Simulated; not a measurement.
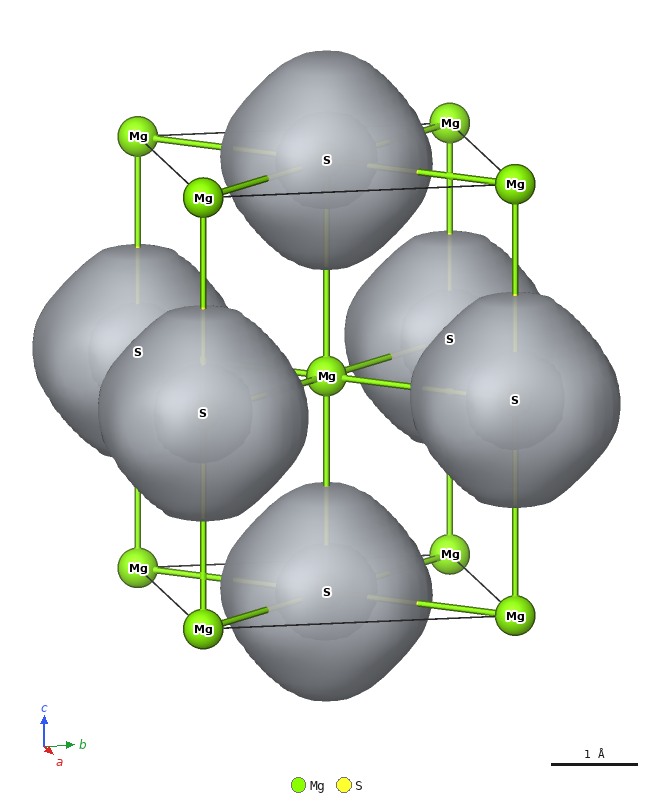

Figure 1: MgS. Isosurface of the ELF at 0.75 (grey), seen slightly off an axis. Only the valence region is drawn (cores and ρ < 0.01 e/Å³ removed). Sticks mark near contacts.

Space group Immm; a structure from a database of computed crystals, not necessarily the ambient phase; changed on purpose from its base cell (uniaxial strain along a, b, c and atoms relaxed: +2.0 %).

These are results of DFT PBEsol, scalar-relativistic, plane waves, PAW, not measurements.

In a PAW calculation such maps are meaningful between the atoms, not at the nuclei.

Input

```
crystal:
  lattice:
    - [2.6427930803, 2.6427930803, 0.0]
    - [-2.5780187401, 2.5780187401, 0.0]
    - [0.0, 0.0, 5.1560374802]
  atoms:
    - { symbol: Mg, position: [0.0, 0.0, 0.0] }
    - { symbol: Mg, position: [0.5, 0.5, 0.5] }
    - { symbol: S, position: [0.5, 0.5, 0.0] }
    - { symbol: S, position: [0.0, 0.0, 0.5] }
basis:
  ecutwfc: 420
kpoints:
  mp_grid: { grid: [6, 6, 6] }
hamiltonian:
  xc: pbesol
scf:
  occupations: { method: gaussian, width: 0.02 }
output:
  forces: true
  stress: true
  eigenvalues: true
  write_density: true
  write_potential: true
  elf: true
  volumetric_format: npy
relax:
  adjacent_minimum: "off"
  f_tol: 0.008
  max_steps: 40
  cell: { stress_tol: 0.015, fix: [a, angles] }
```

Command:

```sh
dft run input.yaml --threads 1 --pin off --max-ram 1331MiB --backend cpu --events-out ev --progress --plain --runs-dir out
```

Below, planes, directions and counts refer to the conventional cell (a = 3.65 Å, b = 3.74 Å, c = 5.16 Å, α = 90.00°, β = 90.00°, γ = 90.00°).

The fields are those of the relaxed geometry.

> Describe the localisation domains.

The ELF exceeds this value in two regions wrapped around S (the valence shell of each), counted in one cell of 4 atoms. Regions shared between cells count once.

Values along some short contacts:
Mg–S (2.58 Å): the ELF peaks at about 0.90 in the valence shell of S, 0.9 Å from its nucleus, and falls to about 0 next to Mg (an ionic contact with no shared pair).

Time and hardware: the PBEsol cell relaxation behind this (4 atoms in its input) needed 28 s of wall time on one thread (processor not recorded). The program was a development build.
